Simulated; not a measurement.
# Density-of-states calculation, with input and output: GdSF (part 1 of 2)

GdSF (P4/nmm, 6 atoms in the cell), computed with DFT PBE, spin-orbit coupling, plane waves, PAW.

The structure derives from an entry of the Crystallography Open Database. Figures and captions count atoms from 1; the log counts them from 0 in places.

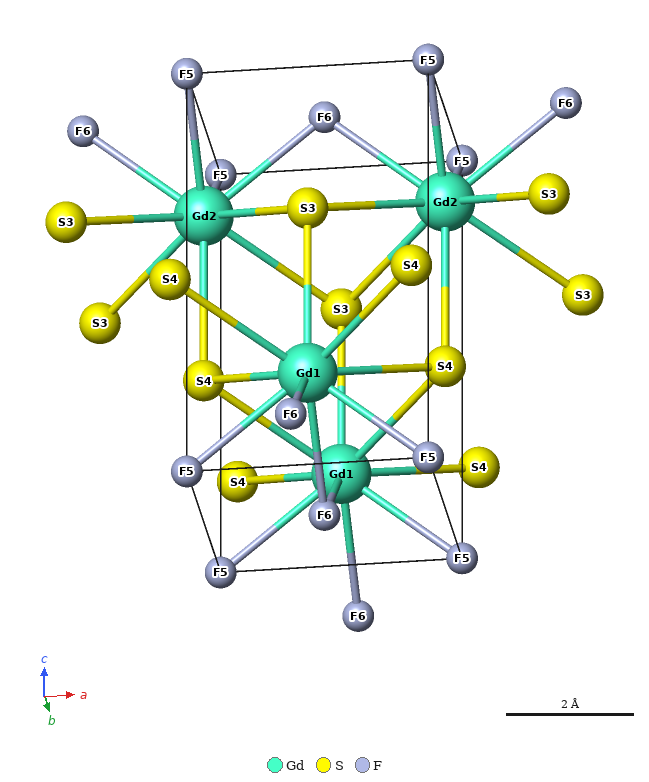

*The input geometry (ball-and-stick view of the cell of the calculation, seen at an oblique angle; bonded neighbours outside the cell are drawn too; atoms are numbered from 1 in the order of the input).*

**The input**
```yaml
crystal:
  lattice:
    - [3.8494761605, 0.0, 0.0]
    - [0.0, 3.8494761605, 0.0]
    - [0.0, 0.0, 6.9163644505]
  atoms:
    - { symbol: Gd, position: [0.5, 0.0, 0.230276909], spin: 7.0, spin_axis: [0.0, 0.0, 1.0] }
    - { symbol: Gd, position: [0.0, 0.5, 0.769723091], spin: 7.0, spin_axis: [0.0, 0.0, 1.0] }
    - { symbol: S, position: [0.5, 0.0, 0.6444233387] }
    - { symbol: S, position: [0.0, 0.5, 0.3555766613] }
    - { symbol: F, position: [0.0, 0.0, 0.0] }
    - { symbol: F, position: [0.5, 0.5, 0.0] }
basis:
  ecutwfc: 420
  ecutrho_ratio: 4
kpoints:
  mp_grid: { grid: [8, 8, 4] }
hamiltonian:
  xc: pbe
scf:
  occupations: { method: gaussian, width: 0.05 }
output:
  forces: true
  stress: true
  eigenvalues: true
  populations: true
  hubbard: { sites: [{ species: Gd, l: f }] }
  dos: { projected: true, de: 0.02 }
  write_density: true
  write_potential: true
  elf: true
  volumetric_format: npy
magnetization:
  noncollinear: true
  spin_orbit: true
```

Run on 4 threads of Arm Neoverse V2, 24 GiB of memory available, shared host.

Launch command:
```bash
dft run input.yaml --threads 4 --pin off --max-ram 8192MiB --backend cpu --events-out ev --progress --plain --runs-dir out
```

**What the program printed**
```
Warning: output.stress: scf.convergence.dr2_threshold = 1e-7 eV (the SCF's general default) is looser than the 6e-10 eV advised for a printed stress (1e-10 eV for each atom of the cell: 6). What an SCF threshold leaves in a stress goes as its square root, and in the free energy as the threshold itself, and one threshold admits the most on a small cell: of the crystals measured, under no hybrid functional and no lock of the moments, on runs that ended without the residual-converged pass, on stresses that held no estimate of that error, the worst erred by over 100 MPa in a component at 1e-7 eV an atom and by under 5 at 1e-10. Set scf.convergence.dr2_threshold to 6e-10 eV or tighter. The threshold is an SCF's pass mark: one that does not reach it within its budget of iterations ends unconverged, or closes short of it on a stop that the run arms, and scf.convergence.dr2_threshold's page says what that costs each kind of run
Gd: projections on atomic orbitals take those of the free atom [Kr 4d10] 4f7 5s2 5p6 5d1 6s2, of charge +0.00 (hamiltonian.pseudopotentials.projection_atoms); the dataset's partial waves leave at most 3.2e-4 of an orbital's norm unspanned inside its sphere
band count auto-derived: 86, from the close of a first SCF at 76 (N_el = 62.0; filled up to band 62; 76 by the electrons, moments and atoms)
Engine: dft, aarch64-unknown-linux-gnu
Pseudopotentials: kind: paw_fr
Pseudopotential: Gd, paw_fr, valence charge 18, recommended cutoff 420 eV (normal), Gd.paw#standard-fr
Pseudopotential: S, paw_fr, valence charge 6, recommended cutoff 420 eV (normal), S.paw#standard-fr
Pseudopotential: F, paw_fr, valence charge 7, recommended cutoff 420 eV (normal), F.paw#standard-fr
Functional definition: PBE
  parameter kappa = 0.804
  parameter beta = 0.06672455060314922
  exchange = pbe_x(kappa = kappa, mu = beta*pi^2/3)
  correlation = pbe_c(beta = beta)
Crystal: 6 atoms, lattice volume = 102.490 Å³
Basis set: ecut = 420 eV, 2039 PW (Γ), exchange–correlation on 54×54×96 points (8 copies of the dense FFT grid, shifted against one another)
Bands: 76, of which v1, the nominal top of the filled ones, is band 62 counted from 1 (61 counted from 0)
Symmetry: 8 space group operations + 8 with time reversal
Magnetic group: BNS 129.417 (UNI 1077), of the structure as read, at distance tolerance 4.7e-5 Å
k-points: 45 of 256 (time reversal used)
Projection manifold: j_resolved (fully-relativistic pseudo-atomic orbitals)
Non-local potential: Gd, projectors of the file, l = 0: 3, l = 1: 4, l = 2: 4, l = 3: 6
Non-local potential: S, projectors of the file, l = 0: 2, l = 1: 4, l = 2: 4
Non-local potential: F, projectors of the file, l = 0: 2, l = 1: 4, l = 2: 2
PAW form: soft (Blöchl's): semilocal exchange-correlation on the pseudo side does not see the compensation charge
PAW one-centre angular grid: Gd, 590 points (default); XC on 64 Gauss nodes
PAW one-centre angular grid: S, 110 points (default); XC on 64 Gauss nodes
PAW one-centre angular grid: F, 110 points (default); XC on 64 Gauss nodes
Initial density: superposition of atomic densities (chi_scale 0.1, normalization cell, long waves kept (reshape's long-wave potential 0.92 eV rms))
Starting moments: Σ|m| = 14 μB on 2 of 6 sites
Initial wavefunctions: pseudopotential atomic-orbital guess
Functional: x = pbe(κ = 0.804, μ = 0.2195149727645171), c = pbe(β = 0.06672455060314922)
SCF iter   1: F=—  HF=-22192.431306 eV  |F-HF|=—  |Δ(HF+E_count)|=         —  Δρ=9.75e-1  dr2=1.34e3  dr2_m=3.43e1  ethr=3.10e-3  |M|=1.99e0 ∫|m|=2.28e0 μB  |m|>n=0.0e0 m-floor=0.0e0 τ_xc=6.5e-15 mc-row=0.0e0  β_m=0.30  ⟨swp⟩=6.1  Hψ=16314  notcnv=0  defer=31
preconditioner: auto → Kerker (q_TF=auto, 2.509 Å⁻¹)  [metal: Δε(μ)=0.006 eV  Ē_g=10.634 eV  σ=0.050 eV  W_gap=0.07  n_scr=36 (ndim 8)  ℏωp=27.9 eV  f_vac=0.000  D(μ)=16.92/eV (n_scr^D=280)]
spin=Noncollinear: Kerker preconditioning applied to the charge; magnetization (m_x, m_y, m_z) channels mix plain (no charge-response kernel on spin).
SCF iter   2: F=—  HF=-22281.112634 eV  |F-HF|=—  |Δ(HF+E_count)|=    8.87e1  Δρ=1.08e0  dr2=1.18e3  dr2_m=2.77e1  ethr=3.10e-3  |M|=1.67e0 ∫|m|=1.81e0 μB  |m|>n=0.0e0 m-floor=0.0e0 τ_xc=1.7e-3 mc-row=0.0e0  β_m=0.30  ⟨swp⟩=20.6  Hψ=47225  notcnv=0  defer=374
SCF iter   3: F=—  HF=-22117.074302 eV  |F-HF|=—  |Δ(HF+E_count)|=    1.64e2  Δρ=5.47e-1  dr2=2.48e1  dr2_m=7.02e1  ethr=3.10e-3  |M|=1.32e1 ∫|m|=1.33e1 μB  |m|>n=0.0e0 m-floor=0.0e0 τ_xc=2.9e-3 mc-row=0.0e0  β_m=1.00  ⟨swp⟩=17.3  Hψ=39472  notcnv=0  defer=428
SCF iter   4: F=—  HF=-22101.538784 eV  |F-HF|=—  |Δ(HF+E_count)|=    1.55e1  Δρ=8.58e-2  dr2=1.12e1  dr2_m=1.17e0  ethr=3.10e-3  |M|=1.36e1 ∫|m|=1.38e1 μB  |m|>n=1.1e-4 m-floor=2.3e-4 τ_xc=7.0e-3 mc-row=2.3e-4  β_m=1.00  ⟨swp⟩=9.6  Hψ=14224  notcnv=0  defer=353
SCF iter   5: F=—  HF=-22107.637969 eV  |F-HF|=—  |Δ(HF+E_count)|=    6.10e0  Δρ=5.54e-2  dr2=5.67e0  dr2_m=2.75e-2  ethr=3.10e-3  |M|=1.37e1 ∫|m|=1.37e1 μB  |m|>n=0.0e0 m-floor=0.0e0 τ_xc=7.8e-3 mc-row=0.0e0  β_m=0.30  ⟨swp⟩=10.4  Hψ=13108  notcnv=0  defer=327
Mixer restart at iter 5: flushing history
spin-set hold released at iteration 5 (site moments contracting): the magnetisation degrees of freedom join the quasi-Newton model from the next iteration; the mixer history was flushed
SCF iter   6: F=—  HF=-22113.215542 eV  |F-HF|=—  |Δ(HF+E_count)|=    5.58e0  Δρ=2.65e-2  dr2=3.26e0  dr2_m=5.66e-2  ethr=3.10e-3  |M|=1.38e1 ∫|m|=1.39e1 μB  |m|>n=0.0e0 m-floor=0.0e0 τ_xc=5.9e-3 mc-row=0.0e0  β_m=0.65  ⟨swp⟩=8.5  Hψ=10502  notcnv=0  defer=271
SCF iter   7: F=—  HF=-22121.832671 eV  |F-HF|=—  |Δ(HF+E_count)|=    8.62e0  Δρ=2.29e-1  dr2=5.74e1  dr2_m=8.04e0  ethr=3.10e-3  |M|=1.10e1 ∫|m|=1.11e1 μB  |m|>n=0.0e0 m-floor=0.0e0 τ_xc=1.5e-3 mc-row=0.0e0  β_m=0.42  ⟨swp⟩=9.5  Hψ=12278  notcnv=0  defer=345  recentre
SCF iter   8: F=—  HF=-22118.467864 eV  |F-HF|=—  |Δ(HF+E_count)|=    3.36e0  Δρ=2.60e-2  dr2=1.95e0  dr2_m=5.12e-2  ethr=3.10e-3  |M|=1.39e1 ∫|m|=1.40e1 μB  |m|>n=0.0e0 m-floor=0.0e0 τ_xc=1.5e-3 mc-row=0.0e0  β_m=0.40  ⟨swp⟩=11.8  Hψ=17683  notcnv=0  defer=233
SCF iter   9: F=—  HF=-22118.330476 eV  |F-HF|=—  |Δ(HF+E_count)|=   1.37e-1  Δρ=2.15e-2  dr2=1.45e0  dr2_m=4.73e-2  ethr=3.10e-3  |M|=1.39e1 ∫|m|=1.40e1 μB  |m|>n=0.0e0 m-floor=0.0e0 τ_xc=1.2e-3 mc-row=0.0e0  β_m=0.50  ⟨swp⟩=4.5  Hψ=4996  notcnv=0  defer=256
SCF iter  10: F=—  HF=-22117.961812 eV  |F-HF|=—  |Δ(HF+E_count)|=   3.69e-1  Δρ=5.77e-3  dr2=1.94e-1  dr2_m=7.88e-3  ethr=2.33e-3  |M|=1.39e1 ∫|m|=1.40e1 μB  |m|>n=0.0e0 m-floor=0.0e0 τ_xc=7.2e-4 mc-row=0.0e0  β_m=0.60  ⟨swp⟩=5.8  Hψ=6497  notcnv=0  defer=262
SCF iter  11: F=—  HF=-22117.937747 eV  |F-HF|=—  |Δ(HF+E_count)|=   2.41e-2  Δρ=7.52e-3  dr2=6.50e-2  dr2_m=9.07e-3  ethr=3.12e-4  |M|=1.39e1 ∫|m|=1.39e1 μB  |m|>n=0.0e0 m-floor=0.0e0 τ_xc=7.6e-4 mc-row=0.0e0  β_m=0.76  ⟨swp⟩=5.7  Hψ=8479  notcnv=0  defer=297
SCF iter  12: F=—  HF=-22117.941087 eV  |F-HF|=—  |Δ(HF+E_count)|=   3.34e-3  Δρ=6.70e-3  dr2=5.06e-2  dr2_m=7.30e-3  ethr=1.05e-4  |M|=1.39e1 ∫|m|=1.39e1 μB  |m|>n=0.0e0 m-floor=0.0e0 τ_xc=8.5e-4 mc-row=0.0e0  β_m=0.88  ⟨swp⟩=2.6  Hψ=3590  notcnv=0  defer=282
SCF iter  13: F=—  HF=-22117.936297 eV  |F-HF|=—  |Δ(HF+E_count)|=   4.79e-3  Δρ=4.62e-3  dr2=2.63e-2  dr2_m=4.25e-3  ethr=8.17e-5  |M|=1.39e1 ∫|m|=1.39e1 μB  |m|>n=0.0e0 m-floor=0.0e0 τ_xc=9.5e-4 mc-row=0.0e0  β_m=0.78  ⟨swp⟩=2.9  Hψ=4368  notcnv=0  defer=282
SCF iter  14: F=—  HF=-22117.932496 eV  |F-HF|=—  |Δ(HF+E_count)|=   3.80e-3  Δρ=3.21e-3  dr2=1.28e-2  dr2_m=2.19e-3  ethr=4.25e-5  |M|=1.39e1 ∫|m|=1.39e1 μB  |m|>n=0.0e0 m-floor=0.0e0 τ_xc=9.5e-4 mc-row=0.0e0  β_m=0.64  ⟨swp⟩=2.9  Hψ=4359  notcnv=0  defer=278
SCF iter  15: F=—  HF=-22117.929147 eV  |F-HF|=—  |Δ(HF+E_count)|=   3.35e-3  Δρ=3.12e-4  dr2=3.95e-5  dr2_m=2.35e-5  ethr=2.06e-5  |M|=1.39e1 ∫|m|=1.39e1 μB  |m|>n=0.0e0 m-floor=0.0e0 τ_xc=9.3e-4 mc-row=0.0e0  β_m=0.82  ⟨swp⟩=3.9  Hψ=6987  notcnv=0  defer=276
SCF iter  16: F=—  HF=-22117.929110 eV  |F-HF|=—  |Δ(HF+E_count)|=   3.74e-5  Δρ=1.08e-4  dr2=1.40e-5  dr2_m=6.68e-7  ethr=6.37e-8  |M|=1.39e1 ∫|m|=1.39e1 μB  |m|>n=0.0e0 m-floor=0.0e0 τ_xc=9.1e-4 mc-row=0.0e0  β_m=0.91  ⟨swp⟩=4.7  Hψ=9055  notcnv=0  defer=245
SCF iter  17: F=—  HF=-22117.929115 eV  |F-HF|=—  |Δ(HF+E_count)|=   4.92e-6  Δρ=3.49e-5  dr2=1.60e-6  dr2_m=1.12e-8  ethr=2.25e-8  |M|=1.39e1 ∫|m|=1.39e1 μB  |m|>n=0.0e0 m-floor=0.0e0 τ_xc=9.0e-4 mc-row=0.0e0  β_m=0.96  ⟨swp⟩=3.7  Hψ=6371  notcnv=0  defer=230
SCF iter  18: F=—  HF=-22117.929116 eV  |F-HF|=—  |Δ(HF+E_count)|=   1.29e-6  Δρ=1.10e-5  dr2=1.56e-7  dr2_m=1.16e-8  ethr=2.59e-9  |M|=1.39e1 ∫|m|=1.39e1 μB  |m|>n=0.0e0 m-floor=0.0e0 τ_xc=9.0e-4 mc-row=0.0e0  β_m=0.90  ⟨swp⟩=3.0  Hψ=6438  notcnv=0  defer=229
SCF iter  19: F=-22117.929116 eV  HF=-22117.929116 eV  |F-HF|=4.11e-8  |Δ(HF+E_count)|=   1.71e-8  Δρ=7.86e-6  dr2=6.98e-8  dr2_m=9.56e-10  ethr=1.61e-10  |M|=1.39e1 ∫|m|=1.39e1 μB  |m|>n=0.0e0 m-floor=0.0e0 τ_xc=9.0e-4 mc-row=0.0e0  ⟨swp⟩=24.2  Hψ=30225  notcnv=0
SCF 1, on 76 bands, converged in 19 iterations: F = -22117.929116 eV; the run's SCF on all bands comes behind
  greatest PAW one-centre occupation: 0.988 electrons in one spin orbital (limit 2), on the Gd atom at site 1 (counted from 0), in its partial waves of l = 0
The result of the SCF on 76 bands, without a stress, told ahead of the SCF on all bands, whose result is the run's:
SCF converged after 19 iterations
Magnetization: |M| = 13.8974 μB,  M = (-0.0000, -0.0000, +13.8974) μB
Absolute magnetization: 13.9408 μB (∫|m|, with the PAW one-centre terms)
  site 0: m = (-0.0000, -0.0000, +6.8055) μB, |m| = 6.8055 μB  (R = 1.03 Å)
  site 1: m = (+0.0000, +0.0000, +6.8055) μB, |m| = 6.8055 μB  (R = 1.03 Å)
  site 2: m = (-0.0000, +0.0000, -0.0030) μB, |m| = 0.0030 μB  (R = 1.18 Å)
  site 3: m = (+0.0000, +0.0000, -0.0030) μB, |m| = 0.0030 μB  (R = 1.18 Å)
  site 4: m = (+0.0000, -0.0000, +0.0037) μB, |m| = 0.0037 μB  (R = 1.03 Å)
  site 5: m = (+0.0000, -0.0000, +0.0037) μB, |m| = 0.0037 μB  (R = 1.03 Å)
Free energy (F): -22117.929116 eV
Harris-Foulkes:  -22117.929116 eV  (|F-HF|=4.11e-8)
Internal energy: -22117.929116 eV  (E = F + TS)
E sigma→0 (E₀):  -22117.929116 eV
Fermi energy:    11.385369 eV
--- Per-component energies (eV) ---
  E_band       = -27.942059
  E_kinetic    = 1433.315711
  E_local      = -5624.631791  (includes V_loc(G=0)·N_el)
  E_nonlocal   = 781.678705
  E_hartree    = 2310.736134
  E_xc         = -823.398678
  E_vxc        = -889.492643  (∫ρ·V_xc dr)
  E_paw        = -14520.284903  (= ΣΔE_a)
  E_vpaw       = -350.304076  (= ΣTr[D̂ρ^β])
  E_aug_tail   = 0.004101  (compensation charges beyond the density's cutoff)
  E_ewald      = -5675.348396
  E_smearing   = -0.000000  (= −TS)
  E_closure    = 0.000000  (closes the sum)
  Σ components = -22117.929116   (vs F -22117.929116, Δ=0.00e0)
--- Forces (eV/Å), atoms counted from 1 ---
  atom   1  Gd     0.00000000    -0.00000000     0.00593434
  atom   2  Gd     0.00000000     0.00000000    -0.00593434
  atom   3  S      0.00000000     0.00000000     0.00208908
  atom   4  S      0.00000000     0.00000000    -0.00208908
  atom   5  F     -0.00000000     0.00000000     0.00000000
  atom   6  F     -0.00000000     0.00000000     0.00000000
  max |Σ_I F_I| component: 1.16e-17 eV/Å
--- Band table (eV; the first three rows and the last of 45) ---
  k-point 0: bands = ["-33.4862", "-33.4756", "-30.4573", "-30.4409", "-13.7653", "-13.7326", "-13.3777", "-12.9298", "-12.6680", "-12.5397", "-12.5378", "-12.0973", "-9.5957", "-9.5359", "-8.5487", "-8.4914", "-7.9744", "-7.8282", "-7.4978", "-7.4122", "-1.1466", "-1.0422", "-0.3439", "-0.3108", "4.7348", "4.7644", "4.8443", "4.8778", "4.9869", "5.1306", "5.1317", "5.2708", "6.2182", "6.2367", "6.4108", "6.4602", "6.6784", "6.8534", "6.8553", "6.9015", "7.0164", "7.0266", "7.0698", "7.2116", "7.2300", "7.2900", "7.2931", "7.3027", "7.3422", "7.4422", "7.9191", "8.0038", "9.0485", "9.1785", "9.1861", "9.2810", "10.3774", "10.4660", "10.5632", "10.5664", "10.7840", "10.8766", "11.8942", "11.9471", "12.0410", "12.0874", "12.2120", "12.2778", "12.2815", "12.3038", "12.3310", "12.3860", "12.4208", "12.4517", "12.5305", "12.7080"]
  k-point 1: bands = ["-33.4855", "-33.4763", "-30.4561", "-30.4420", "-13.7606", "-13.7287", "-13.3833", "-12.9280", "-12.6843", "-12.5397", "-12.5378", "-12.0863", "-9.5906", "-9.5410", "-8.5853", "-8.4508", "-8.0487", "-7.7482", "-7.4905", "-7.4197", "-1.1978", "-1.0966", "-0.2793", "-0.2484", "4.7358", "4.7672", "4.8457", "4.8822", "4.9435", "5.0834", "5.1281", "5.2672", "6.2063", "6.2295", "6.3987", "6.4463", "6.6870", "6.8517", "6.8549", "6.8994", "7.0153", "7.0347", "7.0478", "7.1378", "7.2353", "7.2915", "7.2949", "7.3191", "7.3363", "7.4421", "8.1109", "8.1457", "9.0964", "9.2050", "9.2385", "9.3148", "10.0584", "10.1156", "10.4644", "10.5193", "10.7441", "10.8519", "11.9127", "12.0478", "12.0915", "12.1461", "12.2177", "12.2808", "12.2838", "12.3107", "12.3443", "12.3746", "12.4289", "12.4478", "12.5301", "12.7036"]
  k-point 2: bands = ["-33.4847", "-33.4772", "-30.4548", "-30.4433", "-13.7559", "-13.7248", "-13.3891", "-12.9263", "-12.7001", "-12.5397", "-12.5378", "-12.0758", "-9.5842", "-9.5476", "-8.6069", "-8.4253", "-8.0952", "-7.6959", "-7.4811", "-7.4293", "-1.2432", "-1.1448", "-0.2202", "-0.1920", "4.7376", "4.7701", "4.8491", "4.8868", "4.8962", "5.0336", "5.1259", "5.2641", "6.1946", "6.2222", "6.3866", "6.4322", "6.6956", "6.8478", "6.8565", "6.8971", "7.0184", "7.0253", "7.0496", "7.0771", "7.2422", "7.2855", "7.2934", "7.3300", "7.3421", "7.4413", "8.3447", "8.3474", "9.1480", "9.2332", "9.2948", "9.3498", "9.6645", "9.7209", "10.4113", "10.4680", "10.7174", "10.8256", "11.9270", "12.0544", "12.0970", "12.2228", "12.2810", "12.2903", "12.3105", "12.3542", "12.3648", "12.4367", "12.4408", "12.5146", "12.5294", "12.6994"]
```

Run time: the PBE single point with spin-orbit coupling behind this (6 atoms in its input) took 2.6 min on 4 threads of Arm Neoverse V2. The machine was shared with other jobs. The program was a development build.
